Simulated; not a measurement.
Mg$_{2}$Si

```cif
data_structure
_symmetry_space_group_name_H-M 'P 1'
_symmetry_Int_Tables_number 1
_cell_length_a 4.4816
_cell_length_b 4.4816
_cell_length_c 6.1529
_cell_angle_alpha 90.000
_cell_angle_beta 90.000
_cell_angle_gamma 90.000
_cell_volume 123.58
loop_
_atom_site_label
_atom_site_type_symbol
_atom_site_fract_x
_atom_site_fract_y
_atom_site_fract_z
_atom_site_occupancy
Mg1 Mg 0.00000 0.50000 0.25000 1
Mg2 Mg 0.50000 0.00000 0.75000 1
Mg3 Mg 0.50000 0.00000 0.25000 1
Mg4 Mg 0.00000 0.50000 0.75000 1
Si1 Si 0.00000 0.00000 0.00000 1
Si2 Si 0.50000 0.50000 0.50000 1
```

Space group I4/mmm; a cell that goes back to a database of computed crystals (as listed there, or changed since), not necessarily the ambient phase; started from the database structure prototype, which need not be the ambient phase; changed on purpose from its base cell (uniaxial z strain -2.9%).

These are results of an electronic-structure code, DFT, HSE06, plane waves, PAW, not measurements.

Core electrons are frozen (PAW), and the valence fields are smoothed inside the atomic spheres.

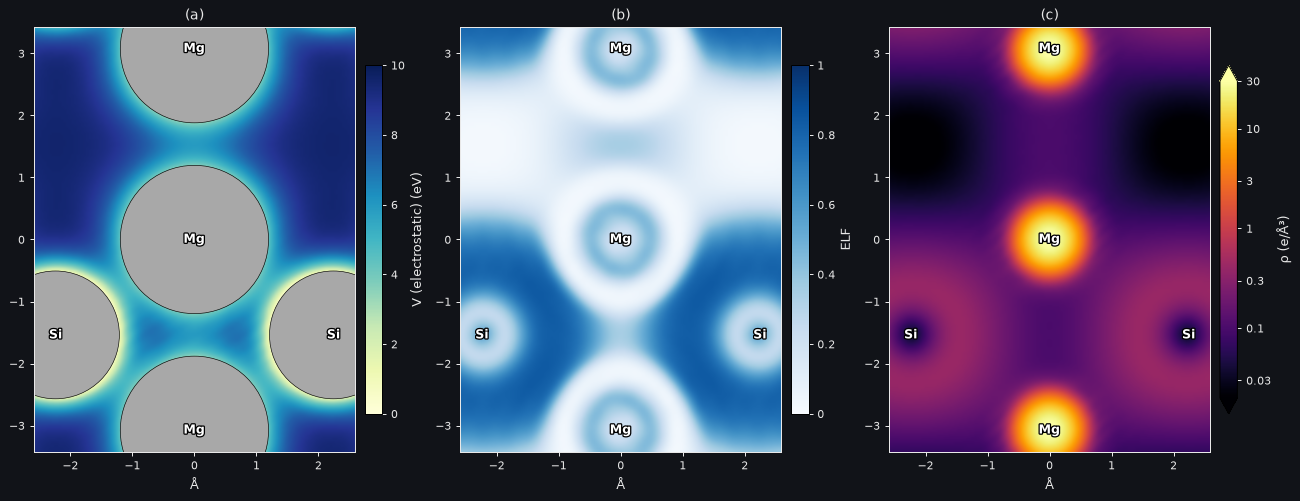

Figure 1. (a) electrostatic potential (local pseudopotential plus Hartree) felt by an electron; (b) ELF; (c) valence electron density on the (100) plane of the conventional cell. Grey discs cover the atomic cores in the potential map.

What do the fields say about this system?

Atoms in the plane: Mg and Si.
Mg–Si (2.72 Å): ρ is about 0.24 e/Å³ halfway; the ELF peaks at about 0.85 in the valence shell of Si, 1.1 Å from its nucleus, and is about 0.80 at the midpoint.
Between the atoms the lowest density in this plane is 0.02 e/Å³.
Outside the cores the potential energy rises away from the atoms and is highest about 2.7 Å from the nearest atoms; its zero is arbitrary.

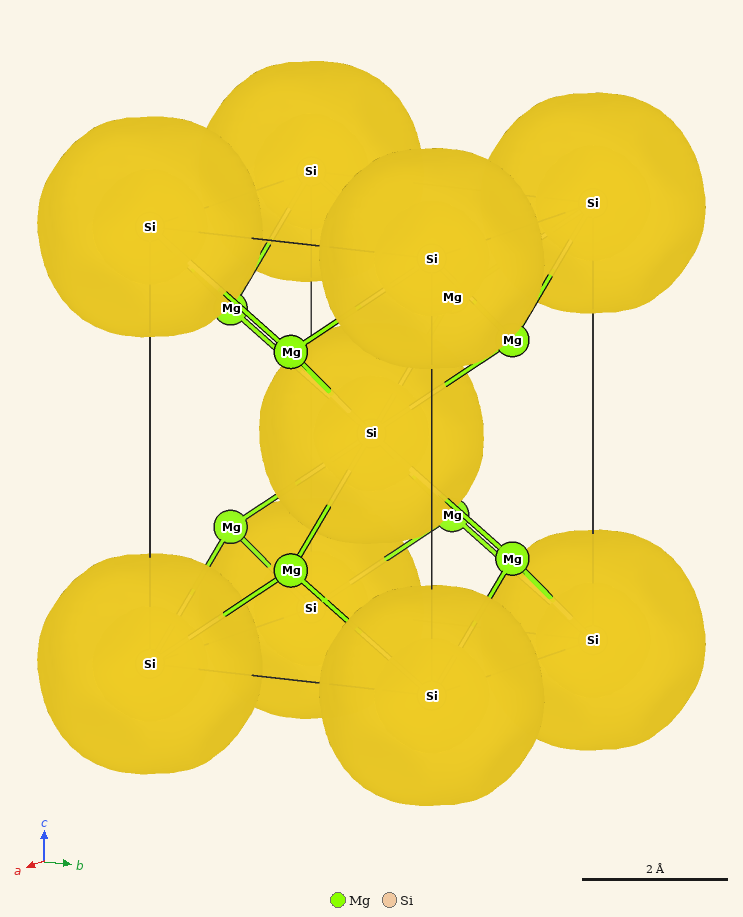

Figure 2. Isosurface of the ELF at 0.7 (yellow), seen at an oblique angle. Core shells and regions of very low density are left out. Sticks mark near contacts.

Describe the localisation domains.

The ELF exceeds this value in two regions wrapped around Si (the valence shell of each), counted in one cell of 6 atoms. Any copies at cell faces, edges or corners count once.

Does the calculation give a band gap?

It is gapped, with a Kohn–Sham gap of 0.35 eV at the computed k-points (the band edges may lie off the mesh, which would make the gap smaller).

Timing: the HSE06 single point behind this (3 atoms in its input) took 28 s of wall time on 4 threads of Intel Xeon Platinum 8488C (Sapphire Rapids), with a peak memory of 1.5 GiB. The command was `dft run input.yaml --threads 4 --pin off --max-ram 5529MiB --backend cpu --events-out ev --progress --plain --runs-dir out`. The host was shared, and the program was a development build.
